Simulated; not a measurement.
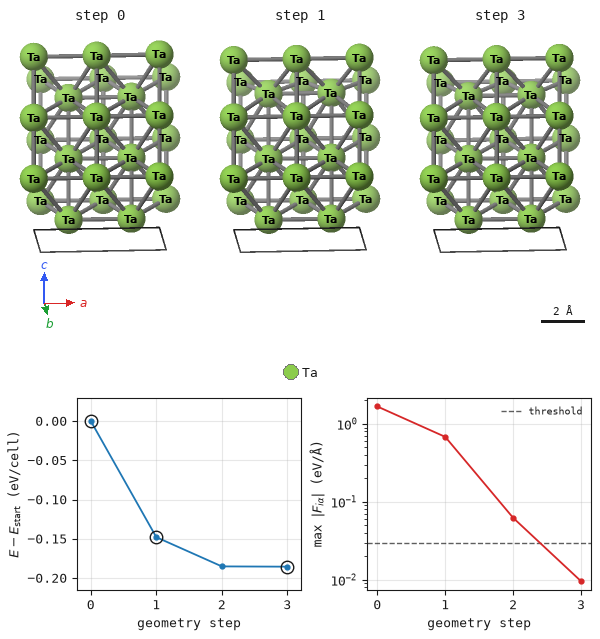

Frames of a constrained relaxation of a slab of composition Ta (cut from the Fm-3m phase), marked on the history of the run. Style: ball-and-stick. Shown: the 2 × 1 repeat of the cell, outlined in the plane, without the vacuum, from a free direction.

Case: clean slab, lower half held. The slab is the (1 1 0) face of Ta. 3 atoms are held fixed.

These are results of DFT PBEsol, scalar-relativistic, plane waves, PAW, not measurements.

Input file:
```yaml
crystal:
  lattice:
    - [2.9525883348, 0.0, 0.0]
    - [0.0, 4.1755904672, 0.0]
    - [0.0, 0.0, 24.3814708371]
  atoms:
    - { symbol: Ta, position: [0.5, 0.5, 0.3486253991] }
    - { symbol: Ta, position: [0.0, 0.0, 0.4091752394] }
    - { symbol: Ta, position: [0.5, 0.5, 0.4697250798] }
    - { symbol: Ta, position: [0.0, 0.0, 0.5302749202] }
    - { symbol: Ta, position: [0.5, 0.5, 0.5908247606] }
    - { symbol: Ta, position: [0.0, 0.0, 0.6513746009] }
basis:
  ecutwfc: 420
kpoints:
  mp_grid: { grid: [10, 7, 1] }
hamiltonian:
  xc: pbesol
scf:
  occupations: { method: gaussian, width: 0.1 }
output:
  forces: true
  eigenvalues: true
relax:
  adjacent_minimum: "off"
  f_tol: 0.03
  max_steps: 70
  constraints: [{ sites: [0, 1, 2] }]
efield:
  axis: 3
  dipole_correction: true
  ramp_width: 0.04
```

Launched with:
```bash
dft run input.yaml --threads 2 --pin off --max-ram 5120MiB --backend cpu --events-out ev --progress --plain --runs-dir out
```

**Describe the path.**

Over 3 geometry steps the energy falls by 0.186 eV per cell of the calculation. Largest force component left free by the constraints: 1.7 eV/Å at the start, 0.0096 eV/Å at the end. Ta6 moves most: 0.17 Å along the normal (−c). The cell stays as it was. Some distances before and after: Ta4–Ta6 2.953 → 2.801 Å, Ta5–Ta6 2.953 → 2.833 Å, Ta3–Ta5 2.953 → 3.042 Å, Ta4–Ta5 2.953 → 3.006 Å. From step 0 to 1: Ta5 moves most (0.19 Å), energy −0.148 eV per cell of the calculation. From step 1 to 3: Ta5 moves most (0.11 Å), energy −37.6 meV per cell of the calculation.

```tsv
step	E − E(0), meV/atom	largest force component, eV/Å
0	0.00	1.6742
1	-24.67	0.6824
2	-30.87	0.0625
3	-30.93	0.0096
```
